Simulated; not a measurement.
Single-point calculation of YbMg15O16 (part 2 of 2)

The same run, continued: YbMg15O16 (defect cell, 32 atoms in the cell); DFT PBE+U, scalar-relativistic, plane waves, PAW, Ueff = 6 eV on Yb f, spin-polarised; cutoff 420 eV, 1×1×1 k-mesh, Gaussian smearing of 0.02 eV, collinear spins. The structure derives from a Materials Project entry. It belongs to a series of runs on one base structure; here: search for the state of the open shells.

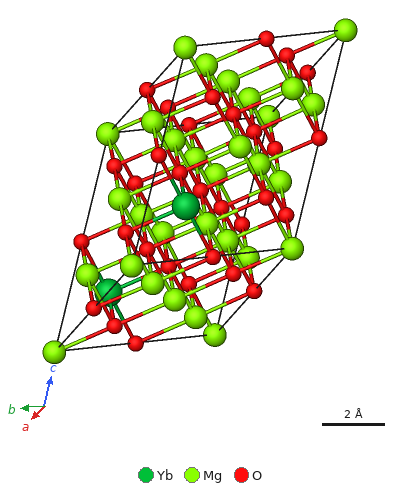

The input geometry (ball-and-stick view of the cell of the calculation, seen at an oblique angle). An atom can appear more than once, as a periodic image.

**Output, continued**
```
  k-point 0 ↑: bands = ["-63.8946", "-63.8900", "-63.8900", "-63.8900", "-63.8894", "-63.8894", "-63.8894", "-63.8890", "-63.8890", "-63.8890", "-63.8869", "-63.8869", "-63.7116", "-63.7116", "-63.7115", "-36.2884", "-30.6769", "-30.6769", "-30.6769", "-30.6768", "-30.6748", "-30.6748", "-30.6748", "-30.6745", "-30.6745", "-30.6600", "-30.6600", "-30.6600", "-30.6534", "-30.6534", "-30.6534", "-30.6525", "-30.6525", "-30.6502", "-30.6502", "-30.6502", "-30.6474", "-30.6474", "-30.6474", "-30.6463",
      "-30.6463", "-30.6463", "-30.6444", "-30.6305", "-30.6305", "-30.6293", "-30.6293", "-30.6293", "-30.6282", "-30.6282", "-30.6282", "-30.6257", "-30.4827", "-30.4827", "-30.4827", "-30.4827", "-30.4827", "-30.4827", "-30.4472", "-30.4472", "-30.4472", "-10.1228", "-10.1228", "-10.1228", "-8.5295", "-7.5348", "-7.5348", "-7.5348", "-7.4675", "-7.4675", "-7.3826", "-7.3826", "-7.3826", "-7.2960", "-7.0991", "-7.0991", "-6.9948", "-6.1519", "-6.1519", "-6.1519",
      "4.7406", "4.7406", "4.7406", "4.9810", "4.9810", "5.0580", "5.0580", "5.0580", "5.0965", "5.0965", "5.0965", "5.2164", "5.2164", "5.2164", "6.1626", "6.5415", "6.5415", "6.5415", "6.5807", "6.5807", "6.5807", "6.6012", "6.6012", "6.6792", "6.8947", "6.8947", "6.8947", "7.2028", "7.2028", "7.2028", "7.5563", "7.5563", "7.6597", "7.6597", "7.6597", "7.8238", "7.9079", "7.9079", "7.9079", "7.9541",
      "7.9541", "7.9541", "8.1666", "8.1666", "8.1666", "8.5574", "8.5574", "8.5574", "12.3336", "12.4495", "12.4495", "12.4495", "12.6429", "12.6429", "12.6429", "13.1468", "16.5965", "16.5965", "16.5965", "17.6926", "17.6926", "17.7465", "17.7465", "17.7465", "17.8063", "17.8063", "17.8063", "17.8409", "18.1511", "18.1511", "18.2243", "18.2243", "18.2243", "19.1621", "19.1621", "19.1621", "19.2319", "20.0649", "20.0649", "20.2060",
      "20.2060", "20.2060", "20.2842", "20.4185", "20.4185", "20.4185", "21.4733", "21.4733"]
  k-point 0 ↓: bands = ["-63.8946", "-63.8900", "-63.8900", "-63.8900", "-63.8894", "-63.8894", "-63.8894", "-63.8890", "-63.8890", "-63.8890", "-63.8869", "-63.8869", "-63.7116", "-63.7116", "-63.7115", "-36.2884", "-30.6769", "-30.6769", "-30.6769", "-30.6768", "-30.6748", "-30.6748", "-30.6748", "-30.6745", "-30.6745", "-30.6600", "-30.6600", "-30.6600", "-30.6534", "-30.6534", "-30.6534", "-30.6525", "-30.6525", "-30.6502", "-30.6502", "-30.6502", "-30.6474", "-30.6474", "-30.6474", "-30.6463",
      "-30.6463", "-30.6463", "-30.6444", "-30.6305", "-30.6305", "-30.6293", "-30.6293", "-30.6293", "-30.6282", "-30.6282", "-30.6282", "-30.6257", "-30.4827", "-30.4827", "-30.4827", "-30.4827", "-30.4827", "-30.4827", "-30.4472", "-30.4472", "-30.4472", "-10.1228", "-10.1228", "-10.1228", "-8.5295", "-7.5348", "-7.5348", "-7.5348", "-7.4675", "-7.4675", "-7.3826", "-7.3826", "-7.3826", "-7.2960", "-7.0990", "-7.0990", "-6.9948", "-6.1519", "-6.1519", "-6.1519",
      "4.7406", "4.7406", "4.7406", "4.9810", "4.9810", "5.0580", "5.0580", "5.0580", "5.0965", "5.0965", "5.0965", "5.2164", "5.2164", "5.2164", "6.1626", "6.5415", "6.5415", "6.5415", "6.5807", "6.5807", "6.5807", "6.6012", "6.6012", "6.6792", "6.8947", "6.8947", "6.8947", "7.2028", "7.2028", "7.2028", "7.5563", "7.5563", "7.6597", "7.6597", "7.6597", "7.8238", "7.9079", "7.9079", "7.9079", "7.9541",
      "7.9541", "7.9541", "8.1666", "8.1666", "8.1666", "8.5574", "8.5574", "8.5574", "12.3335", "12.4495", "12.4495", "12.4495", "12.6429", "12.6429", "12.6429", "13.1468", "16.5965", "16.5965", "16.5965", "17.6926", "17.6926", "17.7465", "17.7465", "17.7465", "17.8063", "17.8063", "17.8063", "17.8409", "18.1511", "18.1511", "18.2243", "18.2243", "18.2243", "19.1621", "19.1621", "19.1621", "19.2319", "20.0649", "20.0649", "20.2060",
      "20.2060", "20.2060", "20.2842", "20.4185", "20.4185", "20.4185", "21.4733", "21.4733"]
Occupation matrices written to [file]
--- Löwdin populations: 32 sites ---
  site symbol       q [e]    m [muB]
     0     Yb     24.3069     0.0000
     1     Mg      8.4350    -0.0000
     2     Mg      8.4666    -0.0000
     3     Mg      8.4666    -0.0000
     4     Mg      8.4350    -0.0000
     5     Mg      8.4350    -0.0000
     6     Mg      8.4350    -0.0000
     7     Mg      8.4350    -0.0000
     8     Mg      8.4350    -0.0000
     9     Mg      8.4350    -0.0000
    10     Mg      8.4350    -0.0000
    11     Mg      8.4350    -0.0000
    12     Mg      8.4666    -0.0000
    13     Mg      8.4350    -0.0000
    14     Mg      8.4350    -0.0000
    15     Mg      8.4350    -0.0000
    16      O      7.1759    -0.0000
    17      O      7.1759    -0.0000
    18      O      7.3789     0.0000
    19      O      7.3789     0.0000
    20      O      7.3789     0.0000
    21      O      7.3723     0.0000
    22      O      7.3789     0.0000
    23      O      7.3723     0.0000
    24      O      7.3789     0.0000
    25      O      7.1759    -0.0000
    26      O      7.3723     0.0000
    27      O      7.1759    -0.0000
    28      O      7.1759    -0.0000
    29      O      7.3789     0.0000
    30      O      7.1759    -0.0000
    31      O      7.3723     0.0000
  spilling = 0.008352 (of n_electrons = 270.000000)
--- Occupation matrices: 1 shell (run DFT+U table (all-electron-ortho-atomic); ε = 8.29e-4) ---
  Yb0 f_4F: site group Oh (m-3m)
  Yb0 f_4F up     Tr n = 6.9697  λ = 0.994 0.994 0.994 0.996 0.997 0.997 0.997  [3× z3 0.33 (T1u 1.00) T1u(1.00) | xyz 1.00 (A2u 1.00) A2u(1.00) | 3× z(x2-y2) 0.33 (T2u 1.00) T2u(1.00)]
  Yb0 f_4F dn     Tr n = 6.9697  λ = 0.994 0.994 0.994 0.996 0.997 0.997 0.997  [3× z3 0.33 (T1u 1.00) T1u(1.00) | xyz 1.00 (A2u 1.00) A2u(1.00) | 3× z(x2-y2) 0.33 (T2u 1.00) T2u(1.00)]
  Tr n, λ and their labels are of the run-group-symmetrised matrices; stabiliser: 96 of 96 elements of G0×{1,Θ} (closed), max defect 1.1e-7 at τ = 1.8e-4
```

**File populations.tsv**
```
# site	symbol	l	j	q_up	q_dn
# orbitals = lowdin
# n_electrons = 270.000000
# spilling = 0.008352
# projection_atom_Yb: [Kr 4d10] 4f14 5s2 5p6 5d0 6s2
# projection_atom_Mg: [He] 2s2 2p6 3s2
# projection_atom_O: [He] 2s2 2p4
0	Yb	0_5S	-	0.986342	0.986342
0	Yb	0_6S	-	0.193109	0.193109
0	Yb	1_5P	-	2.989565	2.989565
0	Yb	2_5D	-	1.012373	1.012372
0	Yb	3_4F	-	6.972072	6.972072
1	Mg	0_2S	-	0.996472	0.996472
1	Mg	0_3S	-	0.221207	0.221207
1	Mg	1_2P	-	2.999832	2.999832
2	Mg	0_2S	-	0.997277	0.997277
2	Mg	0_3S	-	0.236144	0.236144
2	Mg	1_2P	-	2.999903	2.999903
3	Mg	0_2S	-	0.997277	0.997277
3	Mg	0_3S	-	0.236144	0.236144
3	Mg	1_2P	-	2.999903	2.999903
4	Mg	0_2S	-	0.996472	0.996472
4	Mg	0_3S	-	0.221207	0.221207
4	Mg	1_2P	-	2.999832	2.999832
5	Mg	0_2S	-	0.996472	0.996472
5	Mg	0_3S	-	0.221207	0.221207
5	Mg	1_2P	-	2.999832	2.999832
6	Mg	0_2S	-	0.996472	0.996472
6	Mg	0_3S	-	0.221207	0.221207
6	Mg	1_2P	-	2.999832	2.999832
7	Mg	0_2S	-	0.996472	0.996472
7	Mg	0_3S	-	0.221207	0.221207
7	Mg	1_2P	-	2.999832	2.999832
8	Mg	0_2S	-	0.996472	0.996472
8	Mg	0_3S	-	0.221207	0.221207
8	Mg	1_2P	-	2.999832	2.999832
9	Mg	0_2S	-	0.996472	0.996472
9	Mg	0_3S	-	0.221207	0.221207
9	Mg	1_2P	-	2.999832	2.999832
10	Mg	0_2S	-	0.996472	0.996472
10	Mg	0_3S	-	0.221207	0.221207
10	Mg	1_2P	-	2.999832	2.999832
11	Mg	0_2S	-	0.996472	0.996472
11	Mg	0_3S	-	0.221207	0.221207
11	Mg	1_2P	-	2.999832	2.999832
12	Mg	0_2S	-	0.997277	0.997277
12	Mg	0_3S	-	0.236144	0.236144
12	Mg	1_2P	-	2.999903	2.999903
13	Mg	0_2S	-	0.996472	0.996472
13	Mg	0_3S	-	0.221207	0.221207
13	Mg	1_2P	-	2.999832	2.999832
14	Mg	0_2S	-	0.996472	0.996472
14	Mg	0_3S	-	0.221207	0.221207
14	Mg	1_2P	-	2.999832	2.999832
15	Mg	0_2S	-	0.996472	0.996472
15	Mg	0_3S	-	0.221207	0.221207
15	Mg	1_2P	-	2.999832	2.999832
16	O	0_2S	-	0.882295	0.882295
16	O	1_2P	-	2.705631	2.705631
17	O	0_2S	-	0.882295	0.882295
17	O	1_2P	-	2.705631	2.705631
18	O	0_2S	-	0.918286	0.918286
18	O	1_2P	-	2.771179	2.771179
19	O	0_2S	-	0.918286	0.918286
19	O	1_2P	-	2.771179	2.771179
20	O	0_2S	-	0.918286	0.918286
20	O	1_2P	-	2.771179	2.771179
21	O	0_2S	-	0.914793	0.914793
21	O	1_2P	-	2.771344	2.771344
22	O	0_2S	-	0.918286	0.918286
22	O	1_2P	-	2.771179	2.771179
23	O	0_2S	-	0.914793	0.914793
23	O	1_2P	-	2.771344	2.771344
24	O	0_2S	-	0.918286	0.918286
24	O	1_2P	-	2.771179	2.771179
25	O	0_2S	-	0.882295	0.882295
25	O	1_2P	-	2.705631	2.705631
26	O	0_2S	-	0.914793	0.914793
26	O	1_2P	-	2.771344	2.771344
27	O	0_2S	-	0.882295	0.882295
27	O	1_2P	-	2.705631	2.705631
28	O	0_2S	-	0.882295	0.882295
28	O	1_2P	-	2.705631	2.705631
29	O	0_2S	-	0.918286	0.918286
29	O	1_2P	-	2.771179	2.771179
30	O	0_2S	-	0.882295	0.882295
30	O	1_2P	-	2.705631	2.705631
31	O	0_2S	-	0.914793	0.914793
31	O	1_2P	-	2.771344	2.771344
```

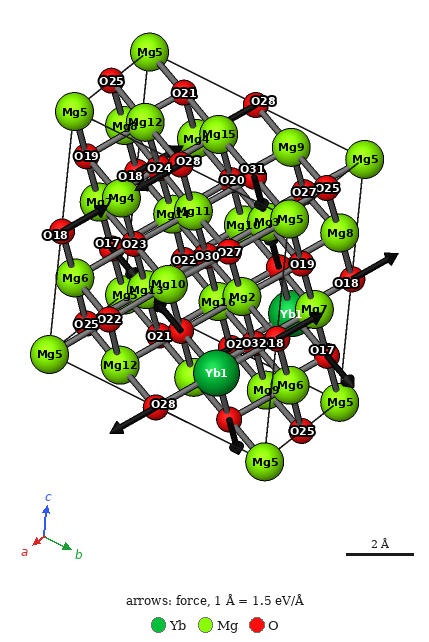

Forces on the atoms as black arrows (ball-and-stick view of the cell of the calculation, seen slightly off an axis; atoms are numbered from 1 in the order of the input). The largest act on O17, O18, O26, O28, O29, O31 (2.48 eV/Å). 

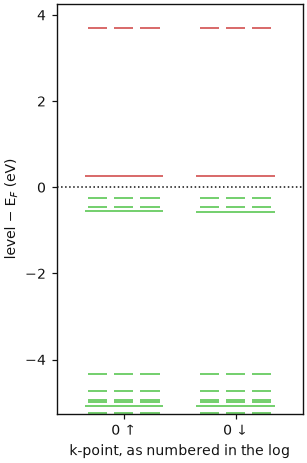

Kohn–Sham levels near the Fermi level (dotted) at the few k-points that the log prints; levels within 0.02 eV of each other stand side by side. Among these points the highest filled and lowest empty levels are 0.50 eV apart, which is the gap on the mesh.

This output came from the following input.

**The input**
```yaml
crystal:
  lattice:
    - [-4.2535896561, -4.2535896561, -4.2535896561]
    - [-4.2535896561, 4.2535896561, 4.2535896561]
    - [4.2535896561, 4.2535896561, -4.2535896561]
  atoms:
    - { symbol: Yb, position: [0.0, 0.75, 0.25], spin: 1.0 }
    - { symbol: Mg, position: [0.7467576446, 0.75, 0.5032423554] }
    - { symbol: Mg, position: [0.5, 0.75, 0.75] }
    - { symbol: Mg, position: [0.0, 0.25, 0.75] }
    - { symbol: Mg, position: [1.0, 0.0032423554, -0.0032423554] }
    - { symbol: Mg, position: [0.7467576446, 0.0032423554, 0.25] }
    - { symbol: Mg, position: [0.5064847108, 0.0032423554, 0.5032423554] }
    - { symbol: Mg, position: [0.2532423554, 0.0032423554, 0.7564847108] }
    - { symbol: Mg, position: [0.2532423554, 0.75, -0.0032423554] }
    - { symbol: Mg, position: [0.0, 0.4967576446, 0.5032423554] }
    - { symbol: Mg, position: [0.7467576446, 0.4967576446, 0.7435152892] }
    - { symbol: Mg, position: [0.7467576446, 0.2435152892, -0.0032423554] }
    - { symbol: Mg, position: [0.5, 0.25, 0.25] }
    - { symbol: Mg, position: [0.2532423554, 0.2564847108, 0.5032423554] }
    - { symbol: Mg, position: [0.4935152892, 0.4967576446, -0.0032423554] }
    - { symbol: Mg, position: [0.2532423554, 0.4967576446, 0.25] }
    - { symbol: O, position: [0.2530558303, 0.0030558303, 0.25] }
    - { symbol: O, position: [0.0, 0.0030558303, 0.5030558303] }
    - { symbol: O, position: [0.75, 0.0, 0.75] }
    - { symbol: O, position: [0.25, 0.5, 0.75] }
    - { symbol: O, position: [0.25, 0.25, 0.0] }
    - { symbol: O, position: [0.0, 0.25, 0.25] }
    - { symbol: O, position: [0.75, 0.25, 0.5] }
    - { symbol: O, position: [0.5, 0.25, 0.75] }
    - { symbol: O, position: [0.5, 0.0, 0.0] }
    - { symbol: O, position: [0.2530558303, 0.75, 0.5030558303] }
    - { symbol: O, position: [0.0, 0.75, 0.75] }
    - { symbol: O, position: [0.0, 0.4969441697, -0.0030558303] }
    - { symbol: O, position: [0.7469441697, 0.4969441697, 0.25] }
    - { symbol: O, position: [0.5, 0.5, 0.5] }
    - { symbol: O, position: [0.7469441697, 0.75, -0.0030558303] }
    - { symbol: O, position: [0.5, 0.75, 0.25] }
  host:
    lattice:
      - [0.0, 2.126794828, 2.126794828]
      - [2.126794828, 0.0, 2.126794828]
      - [2.126794828, 2.126794828, 0.0]
    atoms:
      - { symbol: Mg, position: [0.0, 0.0, 0.0] }
      - { symbol: O, position: [0.5, 0.5, 0.5] }
basis:
  ecutwfc: 420
  xc_grid: 2
kpoints:
  mp_grid: { grid: [1, 1, 1], shift: [0.0, 0.0, 0.0] }
hamiltonian:
  xc: pbe
  hubbard: { sites: [{ species: Yb, l: f, u_eff: 6.0 }] }
scf:
  occupations: { method: gaussian, width: 0.02 }
output:
  forces: true
  stress: false
  eigenvalues: true
  populations: true
  hubbard: { sites: [{ species: Yb, l: f }] }
magnetization:
  spin_polarized: true
```

Launch command:
```bash
dft run input.yaml --threads 8 --pin off --max-ram 16384MiB --backend cpu --events-out ev --progress --plain --runs-dir out
```

**Summary**

| quantity | value |
| --- | --- |
| outcome | converged |
| electrons treated | 270 |
| free energy | −51774.4413 eV |
| Fermi energy | 12.895 eV |
| gap on the k-point mesh | 0.50 eV |
| net moment of the cell | 0.00 μB |
| integrated absolute moment | 0.00 μB |
| largest force (length of the vector) | 2.477 eV/Å |
| hardware | 8 threads of Intel Xeon @ 2.50GHz (Skylake/Cascade Lake), 189 GiB of memory available, shared host |
| wall time | 12 s (CPU time 51 s) |
| peak memory | 0.72 GiB |

**Remarks**

The k-point mesh is coarse (a preliminary or cheap run), so energies and forces are approximate. The electronic state found may not be the lowest one. The program warns: starting moments were lost or changed. The mesh needn't hold the band edges, so the true gap of this method can differ. DFT+U on an f shell has many self-consistent states, and spin–orbit coupling is left out here.
